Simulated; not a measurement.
**O: 8 runs along one coordinate**

System: O (C2/m, 2 atoms in the cell).
Method: DFT r2SCAN, scalar-relativistic, plane waves, PAW, spin-polarised.

The 8 runs differ only in the geometry, by a strain of the cell at fixed fractional positions. Against run 4, the strain is εxx = −0.94 η and εyy = η. The structure derives from an entry of the Crystallography Open Database.

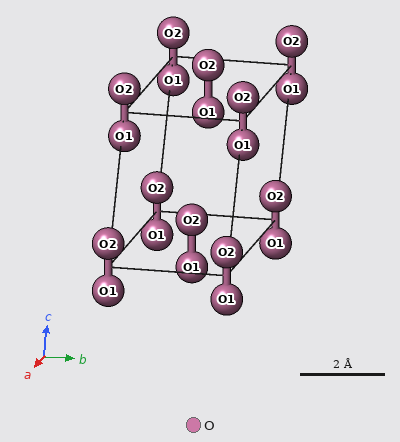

Figure 1. The structure of run 4 (ball-and-stick view of the cell 2 times as large as that of the calculation, set on its symmetry axes, seen slightly off an axis; atoms are numbered from 1 in the order of the input). An atom can appear more than once, as a periodic image.

## Input of run 4
```yaml
crystal:
  lattice:
    - [1.4660494927, 0.7971178128, 3.4083]
    - [-1.4660494927, 0.7971178128, 3.4083]
    - [0.0, -1.5942356256, 3.4083]
  atoms:
    - { symbol: O, position: [0.0577, 0.0577, 0.0577], spin: 0.61 }
    - { symbol: O, position: [0.9423, 0.9423, 0.9423], spin: 0.61 }
basis:
  ecutwfc: 500
kpoints:
  mp_grid: { grid: [12, 12, 12] }
hamiltonian:
  xc: r2scan
scf:
  occupations: { method: gaussian, width: 0.05 }
output:
  forces: true
  stress: true
  eigenvalues: true
  populations: true
magnetization:
  spin_polarized: true
```

Command:
```bash
dft run input.yaml --threads 1 --pin off --max-ram 2560MiB --backend cpu --events-out ev --progress --plain --runs-dir out
```

Run 2 differs from it as follows:
```diff
-    - [1.4660494927, 0.7971178128, 3.4083]
-    - [-1.4660494927, 0.7971178128, 3.4083]
-    - [0.0, -1.5942356256, 3.4083]
+    - [1.4980748457, 0.7786279666, 3.4083]
+    - [-1.4980748457, 0.7786279666, 3.4083]
+    - [0.0, -1.5572559333, 3.4083]
```

## Results, with one run withheld

| run | strain parameter η (%) | free energy per atom, from the lowest run given (meV) | pressure (GPa) | gap on the mesh (eV) |
| --- | --- | --- | --- | --- |
| 1 | −3.0928 | 10.32 | 12.85 | 0.89 |
| 2 | −2.3196 | ? | ? | ? |
| 3 | −1.5464 | 5.68 | 12.65 | 0.92 |
| 4 | 0.0000 | 2.20 | 12.49 | 0.96 |
| 5 | 1.5464 | 0.00 | 12.40 | 0.99 |
| 6 | 4.6392 | 0.06 | 12.40 | 0.99 |
| 7 | 7.7320 | 7.33 | 12.70 | 0.87 |
| 8 | 9.2784 | 14.28 | 12.99 | 0.79 |

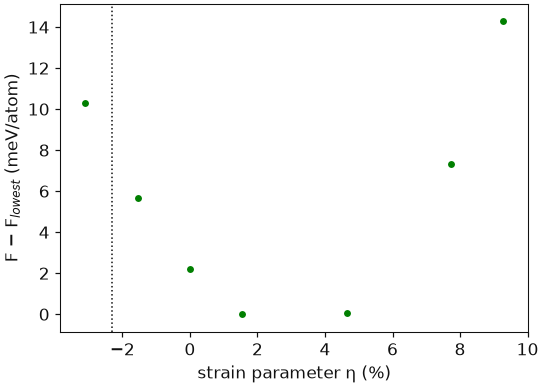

Figure 2. Free energy per atom of the runs given; the dotted line marks run 2.

What should run 2 give?

A cubic polynomial in the coordinate, fitted to the 7 runs given, misses them by at most 0.05 meV per atom. With x = η − 2.6510, it reads F = −0.74738 − 0.29816 x + 0.33099 x² + 0.0083765 x³ (meV per atom). At run 2 it gives 7.88 meV per atom, and the run itself gives 7.86. The fit has its minimum at η = 3.0940 %. The gap on the mesh lies between 0.79 eV (run 8) and 0.99 eV (run 5); run 2 has 0.91 eV. These are gaps of this functional on this mesh, which can miss the band edges; they aren't the measured gap.

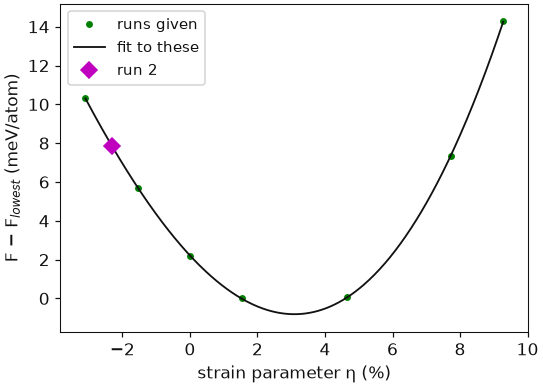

Figure 3. The fit and the withheld run.

## Output, shortened to warnings, some set-up lines, iterations and results (run 2)
```
Basis set: ecut = 500 eV, 601 PW (Γ), exchange–correlation on 120×120×120 points (64 copies of the dense FFT grid, shifted against one another)
Symmetry: 4 space group operations
k-points: 476 of 1728
Initial density: superposition of atomic densities (chi_scale 0.1, normalization cell)
[...]
SCF iter   1: F=—  HF=-1131.277083 eV  |F-HF|=—  |Δ(HF+E_count)|=         —  Δρ=6.03e-2 (↑6.03e-2 ↓3.46e-2)  dr2=5.64e-1  dr2_τ=5.47e-2  dr2_m=2.09e-1  M=1.210 μB ∫|m|=1.215 …
SCF iter   2: F=—  HF=-1131.436962 eV  |F-HF|=—  |Δ(HF+E_count)|=   1.60e-1  Δρ=5.06e-2 (↑5.06e-2 ↓2.96e-2)  dr2=3.04e-1  dr2_τ=1.88e-2  dr2_m=2.11e-1  M=1.671 μB ∫|m|=1.695 …
SCF iter   3: F=—  HF=-1131.476805 eV  |F-HF|=—  |Δ(HF+E_count)|=   3.98e-2  Δρ=2.19e-2 (↑2.19e-2 ↓2.07e-2)  dr2=1.07e-2  dr2_τ=7.86e-3  dr2_m=9.40e-2  M=1.984 μB ∫|m|=2.026 …
SCF iter   4: F=—  HF=-1131.572138 eV  |F-HF|=—  |Δ(HF+E_count)|=   9.53e-2  Δρ=5.82e-3 (↑5.82e-3 ↓4.92e-3)  dr2=4.60e-3  dr2_τ=4.16e-4  dr2_m=3.57e-3  M=2.000 μB ∫|m|=2.059 …
SCF iter   5: F=—  HF=-1131.663147 eV  |F-HF|=—  |Δ(HF+E_count)|=   9.10e-2  Δρ=1.54e-3 (↑1.54e-3 ↓6.29e-4)  dr2=1.84e-4  dr2_τ=1.67e-5  dr2_m=2.34e-4  M=2.000 μB ∫|m|=2.064 …
SCF iter   6: F=—  HF=-1131.717164 eV  |F-HF|=—  |Δ(HF+E_count)|=   5.40e-2  Δρ=6.79e-4 (↑6.79e-4 ↓3.89e-4)  dr2=1.22e-4  dr2_τ=6.47e-6  dr2_m=1.58e-5  M=2.000 μB ∫|m|=2.066 …
SCF iter   7: F=—  HF=-1131.757253 eV  |F-HF|=—  |Δ(HF+E_count)|=   4.01e-2  Δρ=4.19e-4 (↑4.19e-4 ↓3.32e-4)  dr2=5.24e-5  dr2_τ=2.84e-6  dr2_m=4.41e-6  M=2.000 μB ∫|m|=2.067 …
SCF iter   8: F=—  HF=-1131.782060 eV  |F-HF|=—  |Δ(HF+E_count)|=   2.48e-2  Δρ=1.29e-4 (↑1.12e-4 ↓1.29e-4)  dr2=3.88e-6  dr2_τ=3.21e-7  dr2_m=8.66e-8  M=2.000 μB ∫|m|=2.069 …
SCF iter   9: F=—  HF=-1131.781718 eV  |F-HF|=—  |Δ(HF+E_count)|=   3.41e-4  Δρ=1.03e-4 (↑1.03e-4 ↓9.08e-5)  dr2=1.61e-6  dr2_τ=1.65e-7  dr2_m=1.08e-7  M=2.000 μB ∫|m|=2.069 …
SCF iter  10: F=—  HF=-1131.782015 eV  |F-HF|=—  |Δ(HF+E_count)|=   2.97e-4  Δρ=1.96e-5 (↑1.82e-5 ↓1.96e-5)  dr2=1.22e-7  dr2_τ=9.45e-9  dr2_m=1.54e-8  M=2.000 μB ∫|m|=2.069 …
SCF iter  11: F=—  HF=-1131.782044 eV  |F-HF|=—  |Δ(HF+E_count)|=   2.91e-5  Δρ=7.12e-6 (↑5.08e-6 ↓7.12e-6)  dr2=1.21e-8  dr2_τ=9.17e-10  dr2_m=4.91e-10  M=2.000 μB …
SCF iter  12: F=-1131.782046 eV  HF=-1131.782046 eV  |F-HF|=2.22e-7  |Δ(HF+E_count)|=   1.63e-6  Δρ=2.23e-6 (↑2.23e-6 ↓2.10e-6)  dr2=2.37e-9  dr2_τ=9.60e-11  dr2_m=1.21e-10  …
SCF 1 converged in 12 iterations: F = -1131.782046 eV  dr2 = 2.37e-9
this state was not tested for a lower state beside it, because the mixer in use, unlike msr1, does not test its closes by its own steps (another_mixer; see scf.mixing.algorithm and scf.lower_state_search)
SCF converged after 12 iterations
Magnetization: 2.0000 μB (7.0000 up, 5.0000 down)
Absolute magnetization: 2.0706 μB (∫|ρ↑−ρ↓|, with the PAW one-centre terms)
Spin contamination: 0.0086 ħ² per cell (⟨S²⟩ above its minimum at these occupations)
Per-site moments (μB) at R_I (Å): [(0.5545653405182112, 0.4867308022500001), (0.5545653405182112, 0.4867308022500001)]
Free energy (F): -1131.782046 eV
Harris-Foulkes:  -1131.782046 eV  (|F-HF|=2.22e-7)
Internal energy: -1131.782046 eV  (E = F + TS)
E sigma→0 (E₀):  -1131.782046 eV
Fermi energy:    2.186071 eV
--- Per-component energies (eV) ---
  E_band       = -109.597969
  E_kinetic    = 346.277605
  E_local      = -857.438610  (includes V_loc(G=0)·N_el)
  E_nonlocal   = 97.857595
  E_hartree    = 284.702934
  E_xc         = -142.459905
  E_vxc        = -206.577453  (∫ρ·V_xc dr)
  E_paw        = -319.642108  (= ΣΔE_a)
  E_vpaw       = -73.518199  (= ΣTr[D̂ρ^β])
  E_aug_tail   = 0.002033  (compensation charges beyond the density's cutoff)
  E_vtau       = 14.391838  (kinetic-family band-sum trace: ∫τ·v_τ [+ j·A + Jᵃ·Aᵃ] dr)
  E_ewald      = -541.017708
  E_core_change = -0.063882  (= ΣΔE_core)
  E_smearing   = -0.000000  (= −TS)
  E_closure    = 0.000000  (closes the sum)
  Σ components = -1131.782046   (vs F -1131.782046, Δ=0.00e0)
--- Forces (eV/Å), atoms counted from 1 ---
  atom   1  O      0.00000000     0.01762501     2.01994734
  atom   2  O      0.00000000    -0.01762501    -2.01994734
  max |Σ_I F_I| component: 0.00e0 eV/Å
--- Stress (GPa, compression-positive) ---
        6.695850       0.000000       0.000000
        0.000000       9.972471      -0.364862
        0.000000      -0.364860      21.556063
  P = ⅓ Tr σ = 12.7415 GPa (127.415 kbar)
--- Löwdin populations: 2 sites ---
  site symbol       q [e]    m [muB]
     0      O      5.9485     0.9951
     1      O      5.9485     0.9951
  spilling = 0.008577 (of n_electrons = 12.000000)
```

Notes: The electronic state found may not be the lowest one. The program warns: no lower state was ruled out.

Timing: 8 timed runs behind this (r2SCAN single point; inputs of 2 atoms) took 54 to 68 s of wall time each (median 61 s), on one thread of Arm Neoverse V1. The hosts were shared with other jobs. The program was a development build.
